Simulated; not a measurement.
# Mending a single-point calculation on MgO$_{2}$

System: MgO$_{2}$ (P-1, 3 atoms in the cell).
Method of run 1: DFT, PBEsol, plane waves, PAW, PAW set soft_1.

The structure derives from a Materials Project entry. Text and figures count atoms from 1; the logs count them from 0 in places.

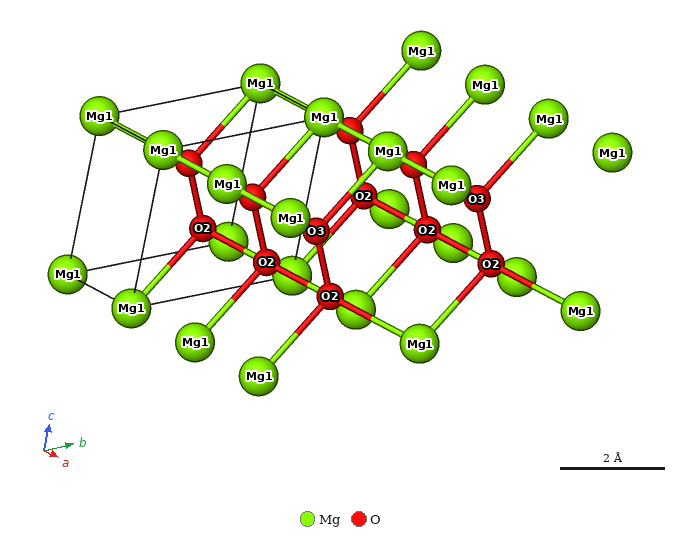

Figure 1. The structure (ball-and-stick view of the cell of the calculation, set on other vectors, repeated 3 × 2 × 1, seen slightly off an axis; atoms are numbered from 1 in the order of the input). Near neighbours in the crystal (not all of them lie inside the picture): Mg has 6 O at 2.01 to 2.18 Å; O has 3 Mg at 2.01 to 2.18 Å and 1 O at 1.43 Å.

Input file, run 1:
```yaml
crystal:
  lattice:
    - [1.6117041134, 0.9305178037, 3.3358880732]
    - [-1.6117041134, 0.9305178037, 3.3358880732]
    - [0.0, -1.8610356075, 3.3358880732]
  atoms:
    - { symbol: Mg, position: [0.0, 0.0, 0.0] }
    - { symbol: O, position: [0.3957241118, 0.4626439634, 0.4291840376] }
    - { symbol: O, position: [0.6042758882, 0.5373560366, 0.5708159624] }
basis:
  ecutwfc: 520.0
kpoints:
  mp_grid: { grid: [12, 12, 12] }
hamiltonian:
  xc: pbesol
  pseudopotentials: { kind: paw, paw: { folder: soft_1 } }
scf:
  occupations: { method: gaussian, width: 0.05 }
  mixing: { algorithm: anderson, beta: 1.5, ndim: 1, preconditioner: none }
  max_iter: 50
output:
  forces: true
  eigenvalues: true
  stress: true
```

Launched with:
```bash
dft run input.yaml --threads 1 --pin off --max-ram 2048MiB --backend cpu --events-out ev --progress --plain --runs-dir out
```

Hardware: 1 thread of Arm Neoverse N1, 98 GiB of memory available, shared host.

Output (run 1):
```
Error: invalid value for `scf.mixing.beta`: must be finite and in (0, 1]; got 1.5
```

> What should be changed in this input?

This input holds a deliberate fault: mixing far too strong (`scf.mixing`). Undamped mixing lets the charge slosh. The program refused the input: “invalid value for `scf.mixing.beta`: must be finite and in (0, 1]; got 1.5”

A run of the same system that converges differs from this input as follows (lines with − go, lines with + come):
```diff
-  mixing: { algorithm: anderson, beta: 1.5, ndim: 1, preconditioner: none }
-  max_iter: 50
```

Output, shortened to warnings, some set-up lines, iterations and results (run 2):
```
Warning: [file] the record states the generating functional pbe (its physics header spells it `PBE`), which answers neither for hamiltonian.xc's functional nor for the pbesol family's — results may be inconsistent (PPs are generated against a specific XC)
Warning: [file] the record states the generating functional pbe (its physics header spells it `PBE`), which answers neither for hamiltonian.xc's functional nor for the pbesol family's — results may be inconsistent (PPs are generated against a specific XC)
Basis set: ecut = 520 eV, 793 PW (Γ), exchange–correlation on 60×60×60 points (8 copies of the dense FFT grid, shifted against one another)
Symmetry: 2 space group operations
k-points: 868 of 1728
Initial density: superposition of atomic densities (chi_scale 0.1, normalization cell, long waves kept (reshape's long-wave potential 0.00 eV rms))
[...]
SCF iter   1: F=—  HF=-3034.866298 eV  |F-HF|=—  |Δ(HF+E_count)|=         —  Δρ=1.35e-1  dr2=3.39e0  ethr=3.10e-3  ⟨swp⟩=6.0  Hψ=75666  notcnv=0
SCF iter   2: F=—  HF=-3033.626814 eV  |F-HF|=—  |Δ(HF+E_count)|=    1.24e0  Δρ=5.28e-2  dr2=3.34e-1  ethr=3.10e-3  ⟨swp⟩=3.0  Hψ=35008  notcnv=0
SCF iter   3: F=—  HF=-3033.562920 eV  |F-HF|=—  |Δ(HF+E_count)|=   6.39e-2  Δρ=1.16e-2  dr2=1.38e-2  ethr=1.52e-3  ⟨swp⟩=3.1  Hψ=24652  notcnv=0  defer=4
SCF iter   4: F=—  HF=-3033.566188 eV  |F-HF|=—  |Δ(HF+E_count)|=   3.27e-3  Δρ=9.40e-4  dr2=1.93e-4  ethr=6.26e-5  ⟨swp⟩=2.0  Hψ=29807  notcnv=0
SCF iter   5: F=—  HF=-3033.566319 eV  |F-HF|=—  |Δ(HF+E_count)|=   1.30e-4  Δρ=2.52e-4  dr2=1.22e-5  ethr=8.76e-7  ⟨swp⟩=2.8  Hψ=21252  notcnv=0
SCF iter   6: F=—  HF=-3033.566328 eV  |F-HF|=—  |Δ(HF+E_count)|=   9.69e-6  Δρ=1.69e-5  dr2=3.17e-8  ethr=4.55e-10  ⟨swp⟩=5.2  Hψ=80348  notcnv=0
SCF iter   7: F=-3033.566328 eV  HF=-3033.566328 eV  |F-HF|=8.18e-10  |Δ(HF+E_count)|=   3.55e-8  Δρ=3.02e-6  dr2=1.69e-9  ethr=1.44e-10  ⟨swp⟩=2.0  Hψ=44911  notcnv=0
SCF 1 converged in 7 iterations: F = -3033.566328 eV  dr2 = 1.69e-9
SCF converged after 7 iterations
Free energy (F): -3033.566328 eV
Harris-Foulkes:  -3033.566328 eV  (|F-HF|=8.18e-10)
Internal energy: -3033.566328 eV  (E = F + TS)
E sigma→0 (E₀):  -3033.566328 eV
Fermi energy:    8.599295 eV
--- Per-component energies (eV) ---
  E_band       = -346.564272
  E_kinetic    = 408.668316
  E_local      = -2206.877876  (includes V_loc(G=0)·N_el)
  E_nonlocal   = 301.290641
  E_hartree    = 746.914235
  E_xc         = -168.319782
  E_vxc        = -216.346137  (∫ρ·V_xc dr)
  E_paw        = -602.679547  (= ΣΔE_a)
  E_vpaw       = -127.127230  (= ΣTr[D̂ρ^β])
  E_aug_tail   = 0.000405  (compensation charges beyond the density's cutoff)
  E_ewald      = -1512.692158
  E_core_change = 0.129438  (= ΣΔE_core)
  E_smearing   = -0.000000  (= −TS)
  E_closure    = -0.000000  (closes the sum)
  Σ components = -3033.566328   (vs F -3033.566328, Δ=0.00e0)
--- Forces (eV/Å), atoms counted from 1 ---
  atom   1  Mg     0.00000000     0.00000000     0.00000000
  atom   2  O      0.37554733    -0.16484836    -0.89254518
  atom   3  O     -0.37554733     0.16484836     0.89254518
  max |Σ_I F_I| component: 0.00e0 eV/Å
--- Stress (GPa, compression-positive) ---
       -2.657560      -4.040483       4.984108
       -4.040486      -3.288173      -0.979316
        4.984111      -0.979315      14.630333
  P = ⅓ Tr σ = 2.8949 GPa (28.949 kbar)
```

The two runs side by side:

| quantity | run 1 | run 2 |
| --- | --- | --- |
| outcome | refused | converged |
| free energy per atom (eV) | – | −1011.1888 |
| gap on the mesh (eV) | – | 2.96 |
| pressure (GPa) | – | 2.89 |
| volume per atom (Å³) | – | 10.01 |
| largest force (eV/Å) | – | 0.982 |
| SCF iterations | – | 7 |
| irreducible k-points | – | 868 |
| plane waves at Γ | – | 793 |

Notes on run 2: The program warns: the PAW datasets were made with another functional.
